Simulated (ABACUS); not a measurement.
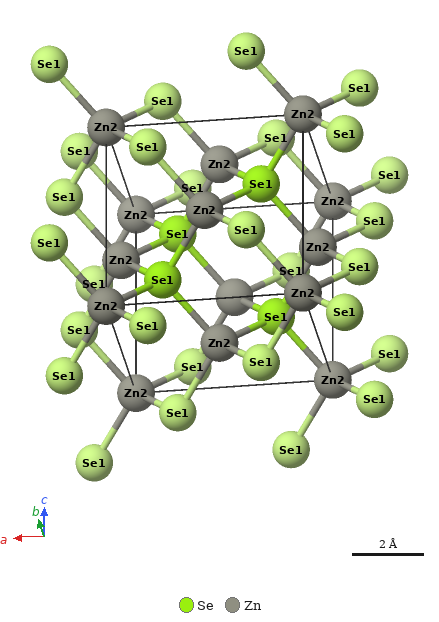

Figure 1. The structure (ball-and-stick view of the cell 4 times as large as that of the calculation, set on its symmetry axes, seen at an oblique angle; neighbours outside the cell are drawn fainter; atoms are numbered from 1 in the order of the input). Near neighbours in the crystal (not all of them lie inside the picture): Se has 4 Zn at 2.45 Å; Zn has 4 Se at 2.45 Å.

# Electronic-structure run of ZnSe (part 1 of 2)

- system: ZnSe (F-43m, 2 atoms in the cell)
- method: Kohn-Sham DFT of a periodic cell, TM, SG15 ONCV 1.2 PBE, no spin polarisation (ABACUS 3.10.1)

The structure derives from an entry of the Crystallography Open Database.

## Output
```
ABACUS v3.10.1

               Atomic-orbital Based Ab-initio Computation at UStc

 ------------------------------------------------------------------------------------

 READING GENERAL INFORMATION
                           global_out_dir = OUT.ZnSe/
                           global_in_card = INPUT
                               pseudo_dir = ./
                              orbital_dir =
                                    DSIZE = 4
                                    GSIZE = 1

 READING UNITCELL INFORMATION
                                    ntype = 2
                  lattice constant (Bohr) = 7.57326
              lattice constant (Angstrom) = 4.0076

 READING ATOM TYPE 1
                               atom label = Se
                      L=0, number of zeta = 1
                      L=1, number of zeta = 1
                      L=2, number of zeta = 1
             number of atom for this type = 1

 READING ATOM TYPE 2
                               atom label = Zn
                      L=0, number of zeta = 1
                      L=1, number of zeta = 1
                      L=2, number of zeta = 1
             number of atom for this type = 1

                        TOTAL ATOM NUMBER = 2
CARTESIAN COORDINATES ( UNIT =       7.573263380400 Bohr ).
    atom                   x                   y                   z     mag                  vx                  vy                  vz
tauc_Se1            1.0606601718        1.0606601718        1.0606601718  0.0000        0.0000000000        0.0000000000        0.0000000000
tauc_Zn1            0.0000000000        0.0000000000        0.0000000000  0.0000        0.0000000000        0.0000000000        0.0000000000

                          Volume (Bohr^3) = 307.138
                             Volume (A^3) = 45.5132

 Lattice vectors: (Cartesian coordinate: in unit of a_0)
                   +0           +0.707107           +0.707107
            +0.707107                  +0           +0.707107
            +0.707107           +0.707107                  +0
 Reciprocal vectors: (Cartesian coordinate: in unit of 2 pi/a_0)
            -0.707107           +0.707107           +0.707107
            +0.707107           -0.707107           +0.707107
            +0.707107           +0.707107           -0.707107
 The esolver type has been set to : ksdft_pw

                PAO radial cut off (Bohr) = 10

 Read in pseudopotential file is Se_ONCV_PBE-1.2.upf
                     pseudopotential type = NC
          exchange-correlation functional = PBE
                 nonlocal core correction = 0
                        valence electrons = 6
                                     lmax = 2
                           number of zeta = 0
                     number of projectors = 6
                           L of projector = 0
                           L of projector = 0
                           L of projector = 1
                           L of projector = 1
                           L of projector = 2
                           L of projector = 2
 XC functional updated to : MGGA_X_TM+MGGA_C_TM
          exchange-correlation functional = MGGA_X_TM+MGGA_C_TM
                PAO radial cut off (Bohr) = 10

 Read in pseudopotential file is Zn_ONCV_PBE-1.2.upf
                     pseudopotential type = NC
          exchange-correlation functional = PBE
                 nonlocal core correction = 0
                        valence electrons = 20
                                     lmax = 2
                           number of zeta = 0
                     number of projectors = 6
                           L of projector = 0
                           L of projector = 0
                           L of projector = 1
                           L of projector = 1
                           L of projector = 2
                           L of projector = 2
 XC functional updated to : MGGA_X_TM+MGGA_C_TM
          exchange-correlation functional = MGGA_X_TM+MGGA_C_TM
     initial pseudo atomic orbital number = 0

 SETUP THE ELECTRONS NUMBER
            electron number of element Se = 6
      total electron number of element Se = 6
            electron number of element Zn = 20
      total electron number of element Zn = 20
            AUTOSET number of electrons:  = 26
                           occupied bands = 13
                                   NBANDS = 23
                                   NLOCAL = 18

%%%%%%%%%%%%%%%%%%%%%%%%%%%%%%%%%%%%%%%%%%%%%%%%%%%%%%%%%%%%%%%%%%%%%%%%%%%%%%%%%%%%%%%%%%%%%%%%%%%%%%%%%%
 Warning: the number of valence electrons in pseudopotential > 12 for Zn: [Ar] 3d10 4s2
 Pseudopotentials with additional electrons can yield (more) accurate outcomes, but may be less efficient.
 If you're confident that your chosen pseudopotential is appropriate, you can safely ignore this warning.
%%%%%%%%%%%%%%%%%%%%%%%%%%%%%%%%%%%%%%%%%%%%%%%%%%%%%%%%%%%%%%%%%%%%%%%%%%%%%%%%%%%%%%%%%%%%%%%%%%%%%%%%%%

 SETUP THE PLANE WAVE BASIS
 energy cutoff for charge/potential (unit:Ry) = 404
            fft grid for charge/potential = [ 50, 50, 50 ]
                        fft grid division = [ 1, 1, 1 ]
        big fft grid for charge/potential = [ 50, 50, 50 ]
                                     nbxx = 32500
                                     nrxx = 32500

 SETUP PLANE WAVES FOR CHARGE/POTENTIAL
                    number of plane waves = 42087
                         number of sticks = 1597

 PARALLEL PW FOR CHARGE/POTENTIAL
     PROC   COLUMNS(POT)             PW
        1            400          10523
        2            399          10521
        3            399          10522
        4            399          10521
 --------------- sum -------------------
        4           1597          42087
                            number of |g| = 393
                                  max |g| = 586
                                  min |g| = 1.5

----------- Double Check Mixing Parameters Begin ------------
mixing_type: broyden
mixing_beta: 0.7
mixing_gg0: 1
mixing_gg0_min: 0.1
mixing_ndim: 8
----------- Double Check Mixing Parameters End ------------

 LATTICE VECTORS: (CARTESIAN COORDINATE: IN UNIT OF A0)
                   +0           +0.707107           +0.707107
            +0.707107                  +0           +0.707107
            +0.707107           +0.707107                  +0
                       right hand lattice = 1
                                   NORM_A = 1
                                   NORM_B = 1
                                   NORM_C = 1
                           ALPHA (DEGREE) = 60
                           BETA  (DEGREE) = 60
                           GAMMA (DEGREE) = 60

 The lattice vectors have been changed (STRU_SIMPLE.cif)

(for optimal symmetric configuration:)
                             BRAVAIS TYPE = 3
                     BRAVAIS LATTICE NAME = 03. Cubic F (face-centered)
                                    ibrav = 3
                                    IBRAV = 3
                                  BRAVAIS = FACE CENTERED CUBIC
                       LATTICE CONSTANT A = 1.41421
Original cell was already a primitive cell.
                        ROTATION MATRICES = 48
              PURE POINT GROUP OPERATIONS = 24
                   SPACE GROUP OPERATIONS = 24
                                       C2 = 3
                                       C3 = 8
                                       C4 = 0
                                       C6 = 0
                                       S1 = 6
                                       S3 = 0
                                       S4 = 6
                                       S6 = 0
                              POINT GROUP = T_d
                                       C2 = 3
                                       C3 = 8
                                       C4 = 0
                                       C6 = 0
                                       S1 = 6
                                       S3 = 0
                                       S4 = 6
                                       S6 = 0
               POINT GROUP IN SPACE GROUP = T_d

 SETUP K-POINTS
                                    nspin = 1
                   Input type of k points = Monkhorst-Pack(Gamma)
                                   nkstot = 125
                       right hand lattice = 1
(for reciprocal lattice: )
                             BRAVAIS TYPE = 2
                     BRAVAIS LATTICE NAME = 02. Cubic I (body-centered)
                                    ibrav = 2
                       right hand lattice = 1
(for k-lattice: )
                             BRAVAIS TYPE = 2
                     BRAVAIS LATTICE NAME = 02. Cubic I (body-centered)
                                    ibrav = 2
                       right hand lattice = 1
                        ROTATION MATRICES = 48
                               nkstot_ibz = 10
K-POINTS REDUCTION ACCORDING TO SYMMETRY
     IBZ    DIRECT_X    DIRECT_Y    DIRECT_Z  WEIGHT  ibz2bz
       1  0.00000000  0.00000000  0.00000000  0.0080       0
       2  0.20000000  0.20000000  0.20000000  0.0640       1
       3  0.40000000  0.40000000  0.40000000  0.0640       2
       4  0.20000000  0.20000000  0.00000000  0.0480       6
       5  0.40000000  0.40000000  0.20000000  0.1920       7
       6 -0.40000000  0.40000000  0.40000000  0.1920       8
       7  0.40000000  0.20000000  0.20000000  0.0960       9
       8  0.40000000  0.40000000  0.00000000  0.0480      12
       9 -0.20000000  0.40000000  0.40000000  0.0960      13
      10 -0.40000000  0.40000000  0.20000000  0.1920      38

                               nkstot now = 10
[... K-POINTS DIRECT COORDINATES: 10 rows ...]

           k-point number in this process = 10
       minimum distributed K point number = 10
[... stars of the k points ...]

[... K-POINTS CARTESIAN COORDINATES: 10 rows ...]

[... K-POINTS DIRECT COORDINATES: 10 rows ...]

 SETUP PLANE WAVES FOR WAVE FUNCTIONS
     energy cutoff for wavefunc (unit:Ry) = 101
              fft grid for wave functions = [ 50, 50, 50 ]
                    number of plane waves = 6615
                         number of sticks = 463

 PARALLEL PW FOR WAVE FUNCTIONS
     PROC   COLUMNS(POT)             PW
        1            116           1655
        2            115           1653
        3            116           1654
        4            116           1653
 --------------- sum -------------------
        4            463           6615

 SETUP NONLOCAL PSEUDOPOTENTIALS IN PLANE WAVE BASIS
 Se non-local projectors:
 projector 1 L=0
 projector 2 L=0
 projector 3 L=1
 projector 4 L=1
 projector 5 L=2
 projector 6 L=2
 Zn non-local projectors:
 projector 1 L=0
 projector 2 L=0
 projector 3 L=1
 projector 4 L=1
 projector 5 L=2
 projector 6 L=2
      TOTAL NUMBER OF NONLOCAL PROJECTORS = 36

 Init Non-Local PseudoPotential table :
 Init Non-Local-Pseudopotential done.

                                     npwx = 1315

 -------------------------------------------
 SELF-CONSISTENT
 -------------------------------------------
                                 init_chg = atomic

 PW ALGORITHM --------------- ION=   1  ELEC=   1--------------------------------
 Notice: Threshold on eigenvalues was too large.
 hsover_error=0.26 > DRHO=0.0920996
 Origin diag ethr = 0.01
 New diag ethr = 0.000354229

 Density error is 0.0905024074712
                          Error Threshold = 0.000354229226945
----------------------------------------------------------
     Energy           Rydberg                 eV
----------------------------------------------------------
 E_KohnSham     -418.8057488665      -5698.1445397415
 E_Harris       -423.9294141384      -5767.8555820846
 E_Fermi        0.5550786494         7.5522324704
----------------------------------------------------------

 PW ALGORITHM --------------- ION=   1  ELEC=   2--------------------------------

 Density error is 0.0351313296012
                          Error Threshold = 0.000348086182582
----------------------------------------------------------
     Energy           Rydberg                 eV
```

Command: `OMP_NUM_THREADS=1 mpirun -np 4 abacus > log`.
